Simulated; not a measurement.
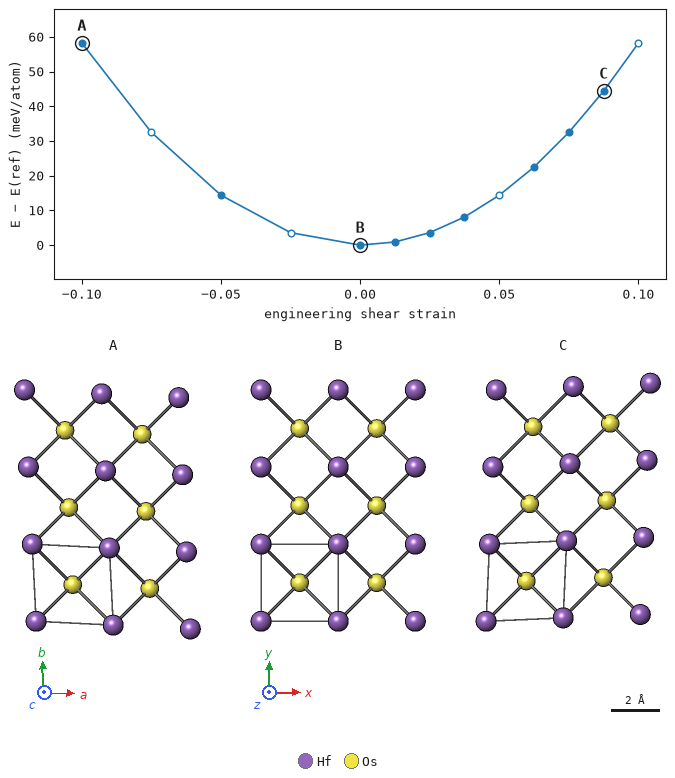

Solid HfOs (Pm-3m): the cell is strained in shear in the xy plane, with the atoms kept at their fractional coordinates. x, y and z are the Cartesian axes of the input. The lettered frames are marked on the plot. Hollow markers are points alike by symmetry, not computed again. Style: ball-and-stick. Shown: the cell of the calculation, repeated 2 × 3 × 3 with one cell outlined, along the c axis.

Level of theory: DFT PBEsol, scalar-relativistic, plane waves, PAW. (plane-wave cutoff 420 eV; k-point mesh 14 × 14 × 14; occupations gaussian; smearing width 0.15 eV; no spin polarisation). Energies (free energies at the smearing named) are counted from the cell as listed in its source, which wasn't relaxed.

Q: What does the scan show?

A: The lowest computed point lies at the strain 0.00 (0.0 meV/atom). The end points stand at 58.2 meV/atom (−0.10) and 58.2 meV/atom (0.10). The unrelaxed reference is under a pressure of −3.2 GPa. The distortion takes the space group from Pm-3m to Cmmm. At the strain −0.10 the cell of the drawing goes a 3.239 → 3.243 Å, b 3.239 → 3.243 Å, γ 90.0° → 95.7°.

The computed points:

```tsv
engineering shear strain	E − E(ref) (meV/atom)
−0.1000	58.2
−0.0750	32.5
−0.0500	14.4
−0.0250	3.6
0.0000	0.0
0.0125	0.9
0.0250	3.6
0.0375	8.1
0.0500	14.4
0.0625	22.5
0.0750	32.5
0.0875	44.4
0.1000	58.2
```

Points that are alike by symmetry were computed once.

Run times: 9 of the runs behind this (PBEsol single point; inputs of 2 atoms) needed 4.8 to 28 s of wall time each (median 23 s), on one thread of Arm Neoverse V1 or Arm Neoverse V2. Launch command: `dft run input.yaml --threads 1 --pin off --max-ram 2560MiB --backend cpu --events-out ev --progress --plain --runs-dir out`. The hosts were shared with other jobs. The program was a development build.
